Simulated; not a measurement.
## Electronic structure of Na$_{2}$CO$_{3}$ in real space

The calculation's input:

```
crystal:
  lattice:
    - [5.21057, 0.0, 0.0]
    - [-2.605285, 4.512486, 0.0]
    - [0.0, 0.0, 6.072658]
  atoms:
    - { symbol: Na, position: [0.3333333333333333, 0.6666666666666666, 0.25] }
    - { symbol: Na, position: [0.6666666666666666, 0.3333333333333333, 0.75] }
    - { symbol: Na, position: [0.0, 0.0, 0.5] }
    - { symbol: Na, position: [0.0, 0.0, 0.0] }
    - { symbol: C, position: [0.6666666666666666, 0.3333333333333333, 0.25] }
    - { symbol: C, position: [0.3333333333333333, 0.6666666666666666, 0.75] }
    - { symbol: O, position: [0.809632, 0.619263, 0.25] }
    - { symbol: O, position: [0.190368, 0.380737, 0.75] }
    - { symbol: O, position: [0.190368, 0.809632, 0.75] }
    - { symbol: O, position: [0.38073700000000005, 0.190368, 0.25] }
    - { symbol: O, position: [0.809632, 0.190368, 0.25] }
    - { symbol: O, position: [0.619263, 0.809632, 0.75] }
kpoints:
  mp_grid:
    grid: [4, 4, 3]
hamiltonian:
  xc: pbe
scf:
  occupations:
    method: fixed
output:
  write_density: true
  write_potential: true
  volumetric_format: npy
  populations: true
  elf: true
```

Command:

```sh
python survey_na2co3.py --functional pbe --kmesh 4 4 3
```

Below, planes, directions and counts refer to the conventional cell (a = 5.21 Å, b = 5.21 Å, c = 6.07 Å, α = 90.00°, β = 90.00°, γ = 120.00°).

Space group P6₃/mmc; a structure from a database of computed crystals, not necessarily the ambient phase.

All numbers below come from DFT PBE, plane waves, PAW.

Core electrons are frozen (PAW), and the valence fields are smoothed inside the atomic spheres.

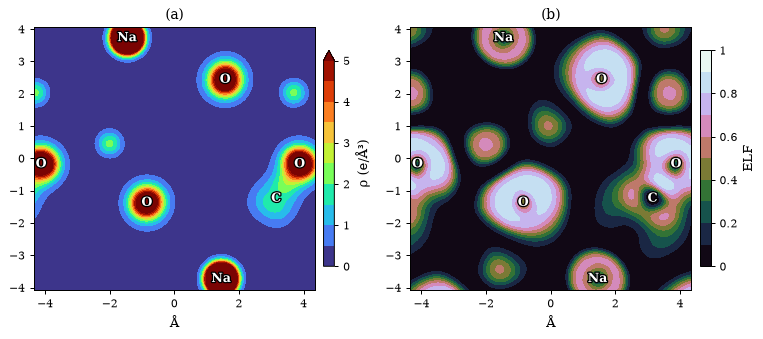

Figure 1. (a) valence charge density (pseudo); (b) electron localisation function on the (111) plane of the conventional cell.

**What do the fields say about this system?**

The plane passes through Na, C and O nuclei.
Atoms just off the plane (Na, 0.6 Å away) can leave unmarked features too.
C–O (1.29 Å): the density is about 2.8 e/Å³ at the midpoint; the ELF peaks at about 0.85 between the atoms.
Between the atoms the lowest density in this plane is 0.01 e/Å³.

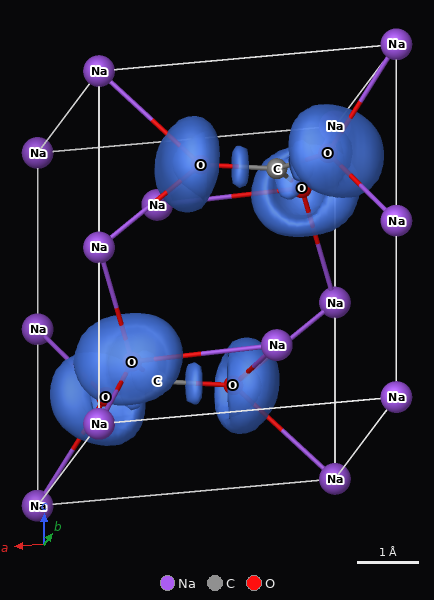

Figure 2. Isosurface of the ELF at 0.8 (blue), seen at an oblique angle. Core shells and regions of very low density are left out. Sticks mark near contacts.

**Where are the electrons localised?**

The ELF exceeds this value in six regions between bonded C–O atoms (shared pairs) and six regions wrapped around O (the valence shell of each), counted in one cell of 12 atoms. Regions shared between cells count once. Profiles from the grid: Na–O (2.29 Å): the ELF peaks at about 0.85 in the valence shell of O, 0.6 Å from its nucleus, and is about 0.10 at the midpoint; an ionic contact with no shared pair.

**Does the calculation give a band gap?**

It is gapped, with a Kohn–Sham gap of 3.4 eV on the k-point mesh, an upper bound to the gap of this method.

Cost: the run behind this (12 atoms in its input) took 3.8 s (wall time) on one thread of Arm Neoverse V1. The host was shared, so the time is rough. The program was a development build.
